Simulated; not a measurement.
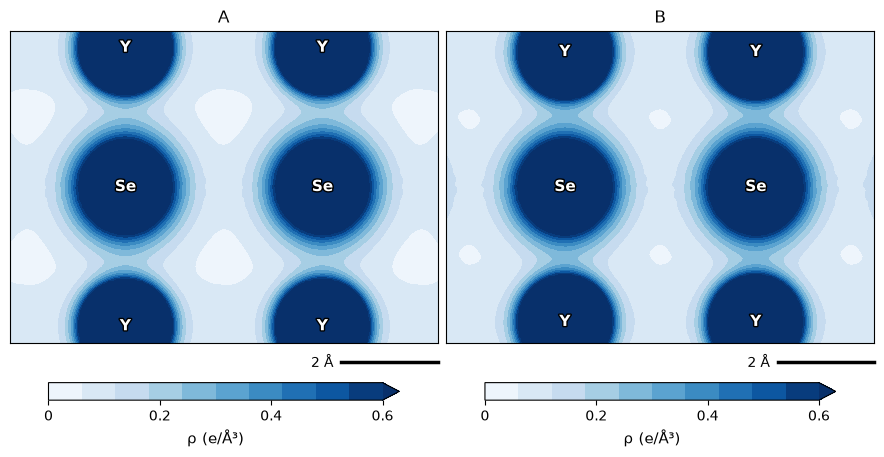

YSe. The valence electron density of two cells that differ in size, on the (11̄0) plane of each (indices in the axes of the calculation cell), at one length scale and on one colour scale: A has 24.0 Å³ an atom and B 21.8.

Computed with an electronic-structure code, DFT PBE, scalar-relativistic, plane waves, PAW.

In a PAW calculation such maps are meaningful between the atoms, not at the nuclei.

The larger cell:

```yaml
crystal:
  lattice:
    - [0.00000, 2.88477, 2.88477]
    - [2.88477, 0.00000, 2.88477]
    - [2.88477, 2.88477, 0.00000]
  atoms:
    - { symbol: Y, position: [0.50000, 0.50000, 0.50000] }
    - { symbol: Se, position: [0.00000, 0.00000, 0.00000] }
```

The smaller cell: a = 3.953 Å, b = 3.953 Å, c = 3.953 Å, α = 60.00°, β = 60.00°, γ = 60.00°.

Q: What changes from the larger cell to the smaller?

A: From the larger cell to the smaller, Y–Se goes from 2.88 to 2.80 Å, and the density at its midpoint from 0.23 to 0.27 e/Å³; the pressure goes from 0.0 to 9 GPa.

Wall times with 2 atoms in the input: PBE single point, 5.5 s on one thread of Intel Xeon Platinum 8259CL (Skylake/Cascade Lake); PBE cell relaxation, 10 s on one thread of Intel Xeon 6975P-C (Granite Rapids). Each time covers all that its run computed. The hosts were shared with other jobs. The program was a development build.
